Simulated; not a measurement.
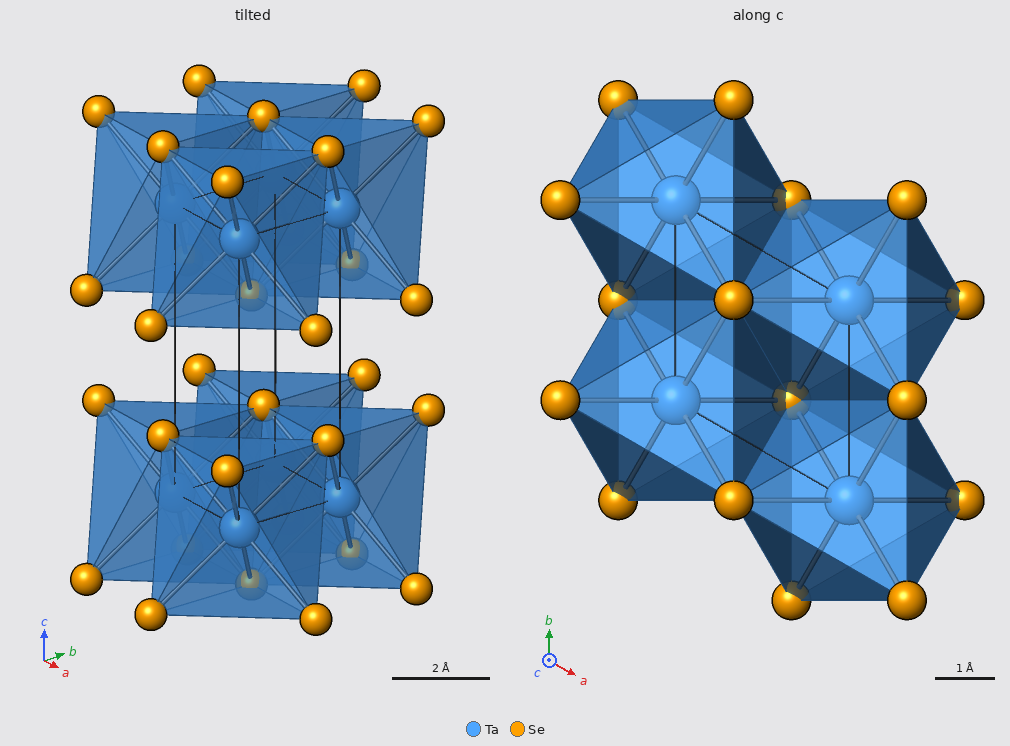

Drawn in the polyhedral manner and seen slightly off an axis and along the c axis. Lines trace the edges of the conventional unit cell. Some neighbours outside the box are added. Cell: a = 3.44 Å, b = 3.44 Å, c = 6.15 Å, α = 90.00°, β = 90.00°, γ = 120.00°.

The structure was taken from a structure listed in the Materials Project. Earlier steps of the study may have refined or changed the cell and positions. It went into a calculation with the program.

Caption:

Its composition is TaSe2. Space group P-3m1 (No. 164), lattice primitive hexagonal. The arrangement is known as cadmium iodide (CdI₂, 1T) type. The cell comprises 1 formula unit: 1 Ta, 2 Se. The polyhedra are TaSe6 octahedra; they share edges. About every Ta there are six Se in a distorted octahedral arrangement at about 2.6 Å. Each Se has three Ta in a trigonal pyramidal arrangement at about 2.6 Å. Not all metal-metal contacts are counted.

The calculation used an electronic-structure code, DFT PBE+D3(BJ), scalar-relativistic, plane waves, PAW, with wavefunction cutoff 420 eV, 15×15×8 k-mesh, Gaussian smearing of 0.1 eV, no spin polarisation.

Metal or not?

A metal: bands cross the Fermi level.

What does a Bader analysis give?

Ta +1.56 e; Se -0.78 e.

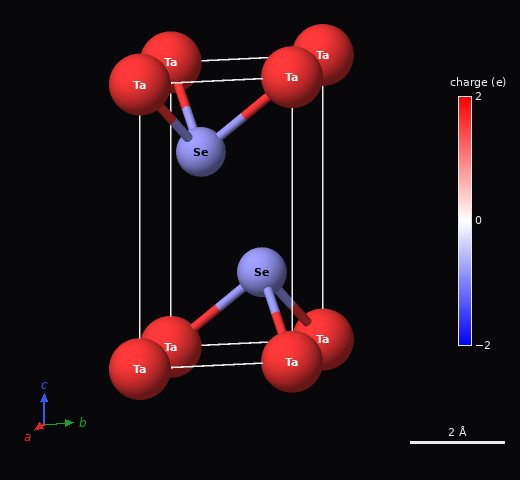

The atoms coloured by those charges. The run's cell of 3 atoms is drawn.

Is this an equilibrium geometry for the method given?

Yes. All forces vanish to within 0.01 eV/Å. The pressure is 0.0 GPa, close to zero.

Timing: the PBE+D3(BJ) single point behind this (3 atoms in its input) took 91 s of wall time on one thread of Arm Neoverse V1. Launch command: `dft run input.yaml --threads 1 --pin off --max-ram 2560MiB --backend cpu --events-out ev --progress --plain --runs-dir out`. The host was shared, so the time is rough. The program was a development build.
